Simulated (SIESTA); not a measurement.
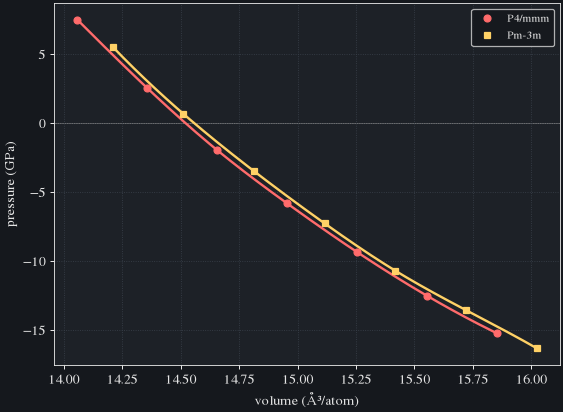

Calculation (SIESTA 5.4.2): DFT in numerical atomic orbitals with pseudopotentials, no spin polarisation; energies at scaled volumes of the given cell, shape and fractions fixed, counted from the fit's minimum, third-order Birch-Murnaghan fit. Level: PBEsol.

- occupations: Fermi–Dirac
- smearing width: 0.05 eV
- potentials: PseudoDojo 0.4 standard, converted to PSML, two zetas on semicore shells

Caption: Pressure against volume, with one curve for each structure, for TiRh.

Settings that differ: P4/mmm: k mesh 9×9×8; Pm-3m: k mesh 9×9×9.

The fitted equilibrium volumes, smallest first, are P4/mmm 14.520, Pm-3m 14.558 Å³/atom. The fitted bulk moduli, smallest first, are P4/mmm 212.6, Pm-3m 212.8 GPa. For P4/mmm, the pressure falls from 7.49 GPa at volume 14.06 Å³/atom to −15.25 GPa at 15.85 Å³/atom, and changes sign near 14.52 Å³/atom. For Pm-3m, the pressure falls from 5.52 GPa at volume 14.21 Å³/atom to −16.34 GPa at 16.02 Å³/atom, and changes sign near 14.56 Å³/atom.

Caveats: mulliken charges of long orbitals; the atomic fractions, and in a volume scan the shape, are frozen while scaling, which makes layered, chain and framework solids too stiff.

Of two timed runs behind this (PBEsol equation of state; inputs of 2 atoms), the shorter took 9.6 min of wall time and the longer 11 min, on one thread of Arm Neoverse V1 or Intel Xeon Platinum 8488C (Sapphire Rapids). The hosts were shared with other jobs.
